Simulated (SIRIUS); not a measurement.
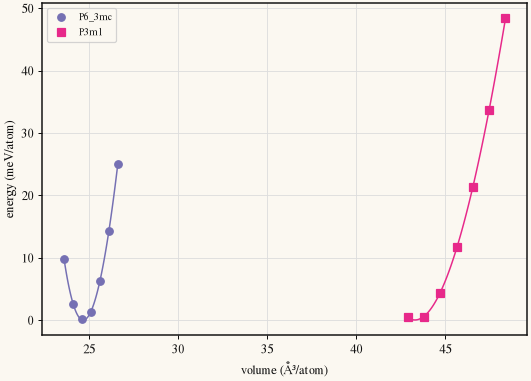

Calculation (SIRIUS 7.12.0): all-electron LAPW DFT, no spin polarisation; energies at scaled volumes of the given cell, shape and fractions fixed, counted from the fit's minimum, third-order Birch-Murnaghan fit. Level: PBEsol.

- occupations: Fermi–Dirac
- smearing width: 0.05 eV
- potentials: all electron FP LAPW

Caption: Energy against volume, with one curve for each structure, for CdS. Each energy curve has its own zero, so the curves don't rank the structures.

Settings that differ: P6_3mc: k mesh 7×7×4; P3m1: k mesh 7×7×5.

The fitted equilibrium volumes, smallest first, are P6_3mc 24.690, P3m1 43.298 Å³/atom. The fitted bulk moduli, smallest first, are P3m1 32.3, P6_3mc 61.1 GPa.

Caveats: the atomic fractions, and in a volume scan the shape, are frozen while scaling, which makes layered, chain and framework solids too stiff.

Of two timed runs behind this (PBEsol equation of state; inputs of 2 to 4 atoms), the shorter needed 13 min of wall time and the longer 19 min, on one thread of Arm Neoverse V2 or Intel Xeon Platinum 8259CL (Skylake/Cascade Lake). The hosts were shared with other jobs, which can slow a run.
